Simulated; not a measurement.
**Geometry relaxation of CdI2 (part 1 of 2)**

The run: geometry relaxation of CdI2 (P-3m1, 3 atoms in the cell). Method and program: DFT PBEsol, scalar-relativistic, plane waves, PAW, no spin polarisation.

The structure derives from an entry of the Crystallography Open Database. Figures and captions count atoms from 1; the log counts them from 0 in places.

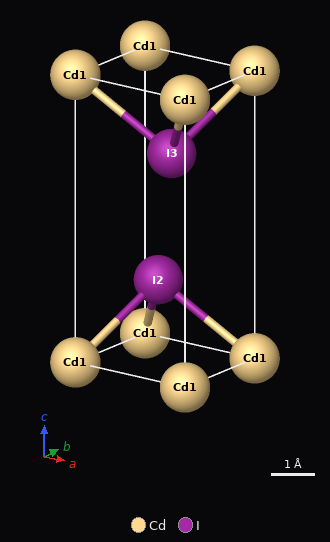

Fig. 1: The structure as given in the input (ball-and-stick view of the cell of the calculation, seen slightly off an axis; atoms are numbered from 1 in the order of the input). An atom can appear more than once, as a periodic image. Near neighbours in the periodic cell (some may lie outside the picture): Cd has 6 I at 3.00 Å; I has 3 Cd at 3.00 Å.

Results in brief:

```tsv
quantity	value
outcome	converged
space group (tolerance 0.01 Å)	P-3m1 (164)
electrons treated	54
free energy	−23050.3277 eV
Fermi energy	7.233 eV
gap on the k-point mesh	2.32 eV
pressure	0.01 GPa
final volume	107.56 Å³
largest force (length of the vector) at the end	0.001 eV/Å
final cell	a = 4.220 Å, b = 4.220 Å, c = 6.974 Å, α = 90.00°, β = 90.00°, γ = 120.00°
hardware	8 threads of Intel Xeon @ 2.50GHz (Skylake/Cascade Lake), 32 GiB of memory available, shared host
wall time	22 s (CPU time 2.5 min)
peak memory	0.7 GiB
```

Input file:
```yaml
crystal:
  lattice:
    - [4.2580989834, 0.0, 0.0]
    - [-2.1290494917, 3.6876218914, 0.0]
    - [0.0, 0.0, 6.8817875428]
  atoms:
    - { symbol: Cd, position: [0.0, 0.0, 0.0] }
    - { symbol: I, position: [0.3333333333, 0.6666666667, 0.2492] }
    - { symbol: I, position: [0.6666666667, 0.3333333333, 0.7508] }
basis:
  ecutwfc: 420
  ecutrho_ratio: 4
kpoints:
  mp_grid: { grid: [10, 10, 6] }
hamiltonian:
  xc: pbesol
scf:
  occupations: { method: gaussian, width: 0.05 }
output:
  forces: true
  stress: true
  eigenvalues: true
relax:
  f_tol: 0.01
  max_steps: 60
  cell: { stress_tol: 0.04 }
```

Command:
```bash
dft run input.yaml --threads 8 --pin off --max-ram 15360MiB --backend cpu --events-out ev --progress --plain --runs-dir out
```

Log:
```
Engine: dft, x86_64-unknown-linux-gnu
Pseudopotentials: kind: paw
Pseudopotential: Cd, paw, valence charge 20, recommended cutoff 420 eV (normal), Cd.paw
Pseudopotential: I, paw, valence charge 17, recommended cutoff 420 eV (normal), I.paw
Functional definition: PBEsol
  exchange = pbesol_x
  correlation = pbesol_c
Crystal: 3 atoms, lattice volume = 108.060 Å³
Basis set: ecut = 420 eV, 2093 PW (Γ), exchange–correlation on 60×60×96 points (8 copies of the dense FFT grid, shifted against one another)
Bands: 33, of which v1, the nominal top of the filled ones, is band 27 counted from 1 (26 counted from 0)
Symmetry: 12 space group operations
Space group: P-3m1 (ITA 164), of the structure as read, at distance tolerance 4.8e-5 Å
k-points: 72 of 600
Non-local potential: Cd, projectors of the file, l = 0: 3, l = 1: 2, l = 2: 2, l = 3: 1
Non-local potential: I, projectors of the file, l = 0: 2, l = 1: 2, l = 2: 2, l = 3: 2
PAW form: soft (Blöchl's): semilocal exchange-correlation on the pseudo side does not see the compensation charge
PAW frozen core: Cd, regenerated for the run's functional, and the local potential with it (the file was generated under x = pbe(κ = 0.804, μ = 0.2195149727645171), c = pbe(β = 0.06672455060314922))
PAW frozen core: I, regenerated for the run's functional, and the local potential with it (the file was generated under x = pbe(κ = 0.804, μ = 0.2195149727645171), c = pbe(β = 0.06672455060314922))
PAW one-centre angular grid: Cd, 590 points (default); XC on 64 Gauss nodes
PAW one-centre angular grid: I, 590 points (default); XC on 64 Gauss nodes
Initial density: superposition of atomic densities (neutral atoms: chi_scale 0, normalization atom), corrected by the library's trained network
Initial wavefunctions: pseudopotential atomic-orbital guess
Functional: x = pbesol(κ = 0.804, μ = 0.12345679012345678), c = pbesol(β = 0.046)
SCF iter   1: F=—  HF=-23050.324021 eV  |F-HF|=—  |Δ(HF+E_count)|=         —  Δρ=3.13e-3  dr2=1.08e-2  ethr=1.77e-3  ⟨swp⟩=7.7  Hψ=10919  notcnv=0  defer=21
preconditioner: auto → Resta (q_TF=auto, 2.430 Å⁻¹)  ε∞=3.5  [insulator: Δε(μ)=2.283 eV  Ē_g=11.446 eV  σ=0.050 eV  W_gap=1.00  n_scr=22 (ndim 8)  ℏωp=18.2 eV  f_vac=0.136  D(μ)=0.00/eV (n_scr^D=0)  ε∞_Penn≈3.5]
SCF iter   2: F=—  HF=-23050.320870 eV  |F-HF|=—  |Δ(HF+E_count)|=   3.15e-3  Δρ=1.29e-3  dr2=2.52e-3  ethr=1.99e-5  ⟨swp⟩=2.4  Hψ=4557  notcnv=0  defer=63
SCF iter   3: F=—  HF=-23050.320579 eV  |F-HF|=—  |Δ(HF+E_count)|=   2.92e-4  Δρ=3.59e-4  dr2=1.42e-4  ethr=4.67e-6  ⟨swp⟩=2.0  Hψ=2971  notcnv=0  defer=63
SCF iter   4: F=—  HF=-23050.320605 eV  |F-HF|=—  |Δ(HF+E_count)|=   2.60e-5  Δρ=1.51e-4  dr2=2.07e-5  ethr=2.62e-7  ⟨swp⟩=2.0  Hψ=3102  notcnv=0  defer=63
SCF iter   5: F=—  HF=-23050.320626 eV  |F-HF|=—  |Δ(HF+E_count)|=   2.09e-5  Δρ=3.24e-5  dr2=1.58e-6  ethr=3.84e-8  ⟨swp⟩=2.0  Hψ=3159  notcnv=0  defer=63
SCF iter   6: F=—  HF=-23050.320627 eV  |F-HF|=—  |Δ(HF+E_count)|=   1.32e-6  Δρ=9.46e-6  dr2=1.16e-7  ethr=2.92e-9  ⟨swp⟩=2.0  Hψ=3222  notcnv=0  defer=63
SCF iter   7: F=-23050.320627 eV  HF=-23050.320627 eV  |F-HF|=2.00e-9  |Δ(HF+E_count)|=   1.43e-7  Δρ=1.99e-6  dr2=7.66e-9  ethr=1.85e-10  ⟨swp⟩=11.0  Hψ=10946  notcnv=0
SCF 1 converged in 7 iterations: F = -23050.320627 eV  dr2 = 7.66e-9
  greatest PAW one-centre occupation: 1.000 electrons in one spin orbital (limit 2), on the Cd atom at site 0 (counted from 0), in its partial waves of l = 0
relax step   1: F+E_penalty+E_count = -23050.32062715 eV  Δ(F+E_penalty+E_count) = +0.000e0 eV  max|allowed force component| = 1.479e-1 eV/Å  Δτ_max = 0.0000 Å  P = -0.724 GPa  Ω = 108.060 Å³  (7 SCF iters, dr2 threshold 1.00e-7 eV, accepted)
Crystal: 3 atoms, lattice volume = 107.510 Å³
Initial density: handed on by an earlier stage of this run
Initial wavefunctions: those handed on with the density
iter 1 solved again at ethr=1.57e-5 eV; its pass at ethr=3.10e-3 eV (dr2=8.45e-3 eV) is discarded
SCF iter   1: F=—  HF=-23050.327843 eV  |F-HF|=—  |Δ(HF+E_count)|=         —  Δρ=2.41e-3  dr2=8.24e-3  ethr=1.57e-5  ⟨swp⟩=1.9  Hψ=12739  notcnv=0
preconditioner: auto → Resta (q_TF=auto, 2.432 Å⁻¹)  ε∞=3.5  [insulator: Δε(μ)=2.388 eV  Ē_g=11.552 eV  σ=0.050 eV  W_gap=1.00  n_scr=22 (ndim 8)  ℏωp=18.3 eV  f_vac=0.146  D(μ)=0.00/eV (n_scr^D=0)  ε∞_Penn≈3.5]
SCF iter   2: F=—  HF=-23050.325526 eV  |F-HF|=—  |Δ(HF+E_count)|=   2.32e-3  Δρ=9.09e-4  dr2=7.33e-4  ethr=1.53e-5  ⟨swp⟩=2.0  Hψ=3897  notcnv=0
SCF iter   3: F=—  HF=-23050.325339 eV  |F-HF|=—  |Δ(HF+E_count)|=   1.87e-4  Δρ=3.48e-4  dr2=8.48e-5  ethr=1.36e-6  ⟨swp⟩=2.0  Hψ=3744  notcnv=0
SCF iter   4: F=—  HF=-23050.325340 eV  |F-HF|=—  |Δ(HF+E_count)|=   5.19e-8  Δρ=6.33e-5  dr2=4.89e-6  ethr=1.57e-7  ⟨swp⟩=2.0  Hψ=3466  notcnv=0
SCF iter   5: F=—  HF=-23050.325340 eV  |F-HF|=—  |Δ(HF+E_count)|=   6.12e-7  Δρ=3.27e-5  dr2=1.07e-6  ethr=9.06e-9  ⟨swp⟩=2.0  Hψ=4239  notcnv=0
SCF iter   6: F=-23050.325340 eV  HF=-23050.325340 eV  |F-HF|=5.72e-8  |Δ(HF+E_count)|=   1.78e-7  Δρ=1.11e-5  dr2=1.06e-7  ethr=5.56e-10  ⟨swp⟩=7.2  Hψ=10547  notcnv=0
SCF 2 converged in 6 iterations: F = -23050.325340 eV  dr2 = 1.06e-7
relax step   2: F+E_penalty+E_count = -23050.32534038 eV  Δ(F+E_penalty+E_count) = -4.713e-3 eV  max|allowed force component| = 9.610e-2 eV/Å  Δτ_max = 0.0451 Å  P = +0.211 GPa  Ω = 107.510 Å³  energy of the carried Pulay correction = +8.617e-5 eV  (6 SCF iters, dr2 threshold 3.00e-7 eV, accepted)
Crystal: 3 atoms, lattice volume = 107.024 Å³
iter 1 solved again at ethr=5.73e-6 eV; its pass at ethr=3.10e-3 eV (dr2=3.10e-3 eV) is discarded
SCF iter   1: F=—  HF=-23050.328624 eV  |F-HF|=—  |Δ(HF+E_count)|=         —  Δρ=1.31e-3  dr2=3.78e-3  ethr=5.73e-6  ⟨swp⟩=3.2  Hψ=12454  notcnv=0
preconditioner: auto → Resta (q_TF=auto, 2.434 Å⁻¹)  ε∞=3.5  [insulator: Δε(μ)=2.330 eV  Ē_g=11.547 eV  σ=0.050 eV  W_gap=1.00  n_scr=22 (ndim 8)  ℏωp=18.3 eV  f_vac=0.139  D(μ)=0.00/eV (n_scr^D=0)  ε∞_Penn≈3.5]
SCF iter   2: F=—  HF=-23050.327669 eV  |F-HF|=—  |Δ(HF+E_count)|=   9.55e-4  Δρ=4.35e-4  dr2=2.43e-4  ethr=5.73e-6  ⟨swp⟩=2.0  Hψ=3744  notcnv=0
SCF iter   3: F=—  HF=-23050.327604 eV  |F-HF|=—  |Δ(HF+E_count)|=   6.55e-5  Δρ=1.84e-4  dr2=2.69e-5  ethr=4.50e-7  ⟨swp⟩=2.0  Hψ=3456  notcnv=0
SCF iter   4: F=—  HF=-23050.327604 eV  |F-HF|=—  |Δ(HF+E_count)|=   2.69e-7  Δρ=4.85e-5  dr2=2.61e-6  ethr=4.99e-8  ⟨swp⟩=2.0  Hψ=3314  notcnv=0
SCF iter   5: F=—  HF=-23050.327604 eV  |F-HF|=—  |Δ(HF+E_count)|=   9.22e-8  Δρ=1.59e-5  dr2=3.01e-7  ethr=5.56e-10  ⟨swp⟩=7.7  Hψ=11092  notcnv=0
SCF iter   6: F=-23050.327604 eV  HF=-23050.327604 eV  |F-HF|=2.30e-8  |Δ(HF+E_count)|=   1.93e-7  Δρ=6.89e-6  dr2=4.47e-8  ethr=5.56e-10  ⟨swp⟩=5.0  Hψ=8591  notcnv=0
SCF 3 converged in 6 iterations: F = -23050.327604 eV  dr2 = 4.47e-8
relax step   3: F+E_penalty+E_count = -23050.32760398 eV  Δ(F+E_penalty+E_count) = -2.264e-3 eV  max|allowed force component| = 3.178e-3 eV/Å  Δτ_max = 0.0210 Å  P = +0.001 GPa  Ω = 107.024 Å³  energy of the carried Pulay correction = +1.630e-4 eV  (6 SCF iters, dr2 threshold 3.00e-7 eV, accepted)
Crystal: 3 atoms, lattice volume = 107.057 Å³
iter 1 solved again at ethr=2.69e-8 eV; its pass at ethr=3.10e-3 eV (dr2=1.45e-5 eV) is discarded
SCF iter   1: F=—  HF=-23050.327764 eV  |F-HF|=—  |Δ(HF+E_count)|=         —  Δρ=1.14e-4  dr2=6.58e-6  ethr=2.69e-8  ⟨swp⟩=3.2  Hψ=12721  notcnv=0
preconditioner: auto → Resta (q_TF=auto, 2.434 Å⁻¹)  ε∞=3.5  [insulator: Δε(μ)=2.325 eV  Ē_g=11.538 eV  σ=0.050 eV  W_gap=1.00  n_scr=22 (ndim 8)  ℏωp=18.3 eV  f_vac=0.139  D(μ)=0.00/eV (n_scr^D=0)  ε∞_Penn≈3.5]
SCF iter   2: F=—  HF=-23050.327768 eV  |F-HF|=—  |Δ(HF+E_count)|=   3.50e-6  Δρ=5.93e-5  dr2=1.96e-6  ethr=1.22e-8  ⟨swp⟩=1.0  Hψ=2376  notcnv=0
SCF iter   3: F=—  HF=-23050.327768 eV  |F-HF|=—  |Δ(HF+E_count)|=   1.88e-7  Δρ=8.68e-6  dr2=1.07e-7  ethr=3.64e-9  ⟨swp⟩=2.0  Hψ=2838  notcnv=0
SCF iter   4: F=-23050.327768 eV  HF=-23050.327768 eV  |F-HF|=3.57e-9  |Δ(HF+E_count)|=   5.01e-9  Δρ=2.89e-6  dr2=1.54e-8  ethr=4.31e-11  ⟨swp⟩=6.8  Hψ=9604  notcnv=0
SCF 4 converged in 4 iterations: F = -23050.327768 eV  dr2 = 1.54e-8
relax step   4: F+E_penalty+E_count = -23050.32776776 eV  Δ(F+E_penalty+E_count) = -1.638e-4 eV  max|allowed force component| = 1.766e-3 eV/Å  Δτ_max = 0.0009 Å  P = +0.011 GPa  Ω = 107.057 Å³  energy of the carried Pulay correction = +1.577e-4 eV  (4 SCF iters, dr2 threshold 2.33e-8 eV, accepted)
Crystal: 3 atoms, lattice volume = 107.359 Å³
iter 1 solved again at ethr=4.59e-7 eV; its pass at ethr=3.10e-3 eV (dr2=2.48e-4 eV) is discarded
SCF iter   1: F=—  HF=-23050.327895 eV  |F-HF|=—  |Δ(HF+E_count)|=         —  Δρ=3.71e-4  dr2=2.17e-4  ethr=4.59e-7  ⟨swp⟩=3.0  Hψ=12994  notcnv=0
preconditioner: auto → Resta (q_TF=auto, 2.433 Å⁻¹)  ε∞=3.5  [insulator: Δε(μ)=2.321 eV  Ē_g=11.534 eV  σ=0.050 eV  W_gap=1.00  n_scr=22 (ndim 8)  ℏωp=18.3 eV  f_vac=0.143  D(μ)=0.00/eV (n_scr^D=0)  ε∞_Penn≈3.5]
SCF iter   2: F=—  HF=-23050.327847 eV  |F-HF|=—  |Δ(HF+E_count)|=   4.76e-5  Δρ=1.42e-4  dr2=1.13e-5  ethr=4.01e-7  ⟨swp⟩=2.0  Hψ=3744  notcnv=0
SCF iter   3: F=—  HF=-23050.327838 eV  |F-HF|=—  |Δ(HF+E_count)|=   8.90e-6  Δρ=5.73e-5  dr2=1.07e-6  ethr=2.09e-8  ⟨swp⟩=2.0  Hψ=3744  notcnv=0
SCF iter   4: F=—  HF=-23050.327842 eV  |F-HF|=—  |Δ(HF+E_count)|=   3.22e-6  Δρ=1.18e-5  dr2=9.27e-8  ethr=1.97e-9  ⟨swp⟩=2.0  Hψ=3693  notcnv=0
SCF iter   5: F=-23050.327842 eV  HF=-23050.327842 eV  |F-HF|=5.30e-9  |Δ(HF+E_count)|=   4.47e-9  Δρ=2.65e-6  dr2=6.88e-9  ethr=1.44e-11  ⟨swp⟩=4.5  Hψ=12121  notcnv=0
SCF 5 converged in 5 iterations: F = -23050.327842 eV  dr2 = 6.88e-9
relax step   5: F+E_penalty+E_count = -23050.32784168 eV  Δ(F+E_penalty+E_count) = -7.393e-5 eV  max|allowed force component| = 1.984e-3 eV/Å  Δτ_max = 0.0053 Å  P = +0.015 GPa  Ω = 107.359 Å³  energy of the carried Pulay correction = +1.101e-4 eV  (5 SCF iters, dr2 threshold 7.78e-9 eV, accepted)
Crystal: 3 atoms, lattice volume = 107.556 Å³
Basis set: ecut = 420 eV, 2105 PW (Γ), exchange–correlation on 60×60×96 points (8 copies of the dense FFT grid, shifted against one another)
iter 1 solved again at ethr=1.83e-7 eV; its pass at ethr=3.10e-3 eV (dr2=9.90e-5 eV) is discarded
SCF iter   1: F=—  HF=-23050.327851 eV  |F-HF|=—  |Δ(HF+E_count)|=         —  Δρ=2.04e-4  dr2=9.51e-5  ethr=1.83e-7  ⟨swp⟩=2.9  Hψ=12047  notcnv=0
preconditioner: auto → Resta (q_TF=auto, 2.432 Å⁻¹)  ε∞=3.5  [insulator: Δε(μ)=2.321 eV  Ē_g=11.534 eV  σ=0.050 eV  W_gap=1.00  n_scr=22 (ndim 8)  ℏωp=18.3 eV  f_vac=0.144  D(μ)=0.00/eV (n_scr^D=0)  ε∞_Penn≈3.5]
SCF iter   2: F=—  HF=-23050.327844 eV  |F-HF|=—  |Δ(HF+E_count)|=   7.24e-6  Δρ=7.00e-5  dr2=4.69e-6  ethr=1.76e-7  ⟨swp⟩=2.0  Hψ=3464  notcnv=0
SCF iter   3: F=—  HF=-23050.327828 eV  |F-HF|=—  |Δ(HF+E_count)|=   1.59e-5  Δρ=2.91e-5  dr2=4.41e-7  ethr=8.68e-9  ⟨swp⟩=2.4  Hψ=3601  notcnv=0
SCF iter   4: F=—  HF=-23050.327828 eV  |F-HF|=—  |Δ(HF+E_count)|=   9.27e-8  Δρ=7.59e-6  dr2=4.93e-8  ethr=8.16e-10  ⟨swp⟩=2.4  Hψ=3730  notcnv=0
SCF iter   5: F=—  HF=-23050.327828 eV  |F-HF|=—  |Δ(HF+E_count)|=   9.60e-9  Δρ=1.83e-6  dr2=4.74e-9  ethr=9.12e-11  ⟨swp⟩=2.0  Hψ=4224  notcnv=0
SCF iter   6: F=—  HF=-23050.327828 eV  |F-HF|=—  |Δ(HF+E_count)|=   5.40e-9  Δρ=1.06e-6  dr2=1.04e-9  ethr=8.77e-12  ⟨swp⟩=2.0  Hψ=4032  notcnv=0
SCF iter   7: F=—  HF=-23050.327828 eV  |F-HF|=—  |Δ(HF+E_count)|=  8.55e-10  Δρ=1.61e-7  dr2=5.23e-11  ethr=1.93e-12  ⟨swp⟩=2.0  Hψ=3744  notcnv=0
SCF iter   8: F=-23050.327828 eV  HF=-23050.327828 eV  |F-HF|=1.09e-11  |Δ(HF+E_count)|=  1.42e-10  Δρ=6.20e-8  dr2=4.23e-12  ethr=1.00e-12  ⟨swp⟩=7.5  Hψ=11179  notcnv=0
SCF 6 converged in 8 iterations: F = -23050.327828 eV  dr2 = 4.23e-12
```
